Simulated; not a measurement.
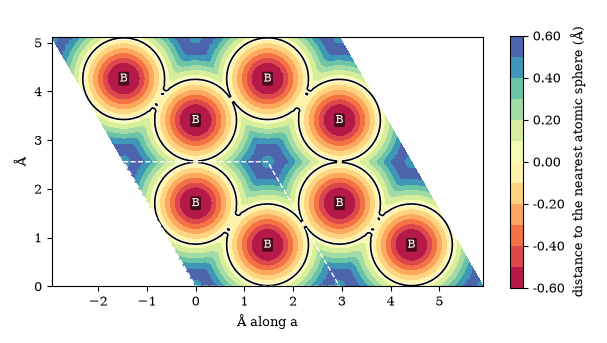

Map of the distance to the nearest atomic sphere in AgB2 (P6/mmm), computed on the section z = 0.500 (parallel to a and b; the dashed line is one cell). The black line marks the spheres' surfaces; positive values are empty space; unlabelled circles belong to atoms above or below the section.

Atoms are hard spheres with covalent radii (Cordero): Ag 1.45 Å, B 0.84 Å.

The cell is taken from coordinates from a relaxation at a target pressure of 15 GPa with the program, DFT r2SCAN, scalar-relativistic, plane waves, PAW.

```yaml
crystal:
  lattice:
    - [2.95239, 0.00000, 0.00000]
    - [-1.47620, 2.55685, 0.00000]
    - [0.00000, 0.00000, 3.88686]
  atoms:
    - { symbol: Ag, position: [0.00000, 0.00000, 0.00000] }
    - { symbol: B, position: [0.33333, 0.66667, 0.50000] }
    - { symbol: B, position: [0.66667, 0.33333, 0.50000] }
```

### Where is the largest hole in this section, and how large is it?

At 0.000, 0.135, 0.500 (fractional), where the distance reaches 0.53 Å; it is enclosed by 2 Ag + 2 B (then 2 B). It is the largest hole of the crystal.

### How much of the crystal lies outside the spheres?

About 40 % of the cell's volume, and 42 % of this section's area.

### What can pass through?

The largest sphere that fits anywhere has a diameter of 1.07 Å; the largest that can travel through the crystal, about 0.6 Å.

Cost: the run behind this (3 atoms in its input) took 40 s of wall time on one thread (processor not recorded). The program was a development build.
